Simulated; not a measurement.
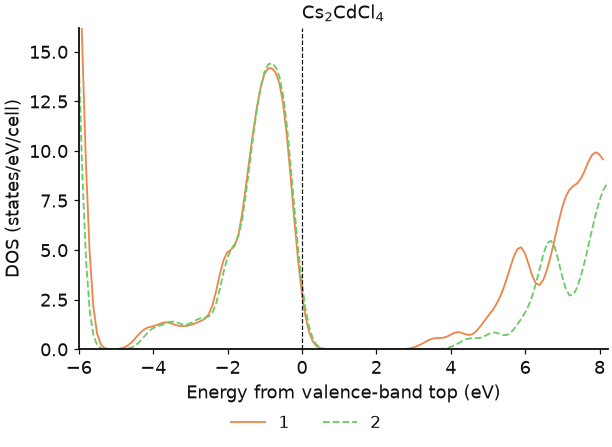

Total densities of states of Cs₂CdCl₄, space group I4/mmm (No. 139), 7 atoms in the primitive cell (a = 5.260 Å, c = 16.880 Å (tetragonal axes)), by two methods on the same cell. The DOS curves are built from the levels of the k mesh with Gaussians 0.55 eV wide, which also blur the band edges; ripples of that width can come from the mesh. Each is counted from its own valence-band top.

> Which curve is which? The methods: LDA, r2SCAN.

1 is LDA; 2 is r2SCAN. LDA gives a gap of 3.08 eV and r2SCAN gives a gap of 4.06 eV.

Settings. LDA: all-electron LAPW, no spin polarisation, no spin-orbit coupling, 7×7×7 k mesh, Fermi-Dirac smearing of 0.05 eV. r2SCAN: all-electron LAPW, no spin polarisation, no spin-orbit coupling, 7×7×7 k mesh, Fermi-Dirac smearing of 0.05 eV.

Gaps are the smallest over all k points computed. The mesh misses the band edges, which the band path finds closer together. LDA, GGA and most meta-GGA functionals understate gaps.

Wall-clock times with 7 atoms in the input: LDA band structure, 56 s; r2SCAN band structure, 58 s. They ran on 4 threads of Arm Neoverse V2. The times give a sense of scale, and aren't a controlled comparison. The hosts were shared, so the times are rough. The program was a development build.
